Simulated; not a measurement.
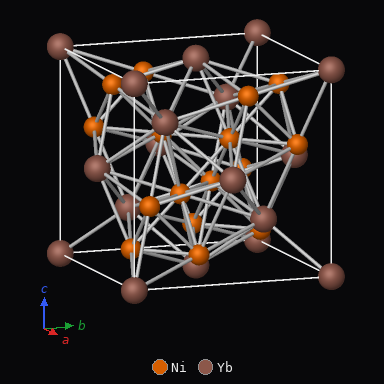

Ball-and-stick representation of a periodic structure, projected slightly off an axis. One conventional unit cell is framed, with atoms on its boundary repeated.

Lattice: a = 7.174 Å, b = 7.174 Å, c = 7.174 Å, α = 90.00°, β = 90.00°, γ = 90.00°.

The composition is YbNi2.

### Which Bravais lattice does it have?

Face-centred cubic.

### What is the Hermann-Mauguin symbol of the space group?

Fd-3m (No. 227), with Ni on 16d and Yb on 8a.

### Name the structure type.

Cubic Laves phase (C15, MgCu₂ type).

### What is Ni bonded to?

Each Ni has six Ni and six Yb (about 2.5 Å to Ni, 3.0 Å to Yb).

### Does the bonding give isolated units, chains, sheets or a framework?

The bonds build a three-dimensional framework.

The geometry is that of a structure as deposited in the Crystallography Open Database, scaled to 103.2 % of the listed volume, without relaxation. It was run through an electronic-structure code as a DFT input.

Time and hardware: the run behind this (6 atoms in its input) took 3.1 min (wall time) on one thread (processor not recorded). The program was a development build.
